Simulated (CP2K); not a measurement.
System: TiS₂, space group P-3m1 (No. 164).

Structure:
```yaml
crystal:
  lattice:
    - [3.41200, 0.00000, 0.00000]
    - [-1.70600, 2.95488, 0.00000]
    - [0.00000, 0.00000, 5.69500]
  atoms:
    - { symbol: Ti, position: [0.00000, 0.00000, 0.00000] }
    - { symbol: S, position: [0.66667, 0.33333, 0.75000] }
    - { symbol: S, position: [0.33333, 0.66667, 0.25000] }
```

How it was computed, with CP2K 2026.2: DFT in Gaussian orbitals with a plane-wave density, no spin polarisation; energies at scaled volumes of the given cell, shape and fractions fixed, counted from the fit's minimum, third-order Birch-Murnaghan fit. Level: PBE.

- k mesh: 9×9×5
- occupations: Fermi–Dirac
- smearing width: 0.05 eV
- potentials: GTH PBE with UZH TZVP basis
- density cutoff: 6123 eV
- program settings: ngrids 5, basis sets Ti TZVP-MOLOPT-PBE-GTH-q12, basis sets S TZVP-MOLOPT-PBE-GTH-q6, cutoff ry 450 Ry, rel cutoff ry 60 Ry

Describe the result: the energy and pressure against volume. The volume takes the values 17.99, 18.37, 18.76, 19.14, 19.52, 19.90, 20.29 Å³/atom.

A third-order Birch–Murnaghan fit gives V0 = 19.25 Å³/atom, B0 = 97.1 GPa and B′ = 4.0. The energy is 28.08 meV/atom at volume 17.99 Å³/atom and 15.44 meV/atom at 20.29 Å³/atom; the lowest computed point is at volume 19.14 Å³/atom (0.21 meV/atom). The pressure falls from 7.55 GPa at volume 17.99 Å³/atom to −4.58 GPa at 20.29 Å³/atom, and changes sign near 19.26 Å³/atom.

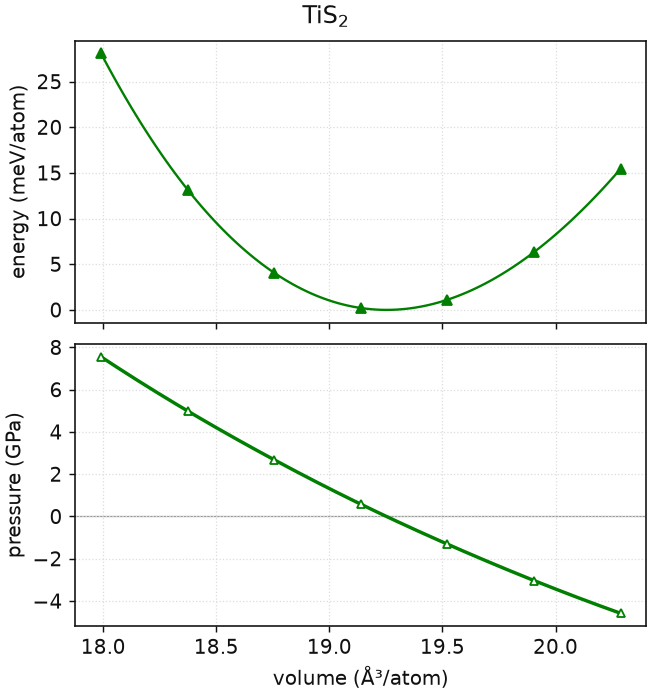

Note: shape and atomic fractions are frozen while scaling, which makes layered, chain and framework solids too stiff.

The PBE equation of state behind this (3 atoms in its input) took 3.9 min of wall time on one thread of Arm Neoverse V1. The host was shared with other jobs.
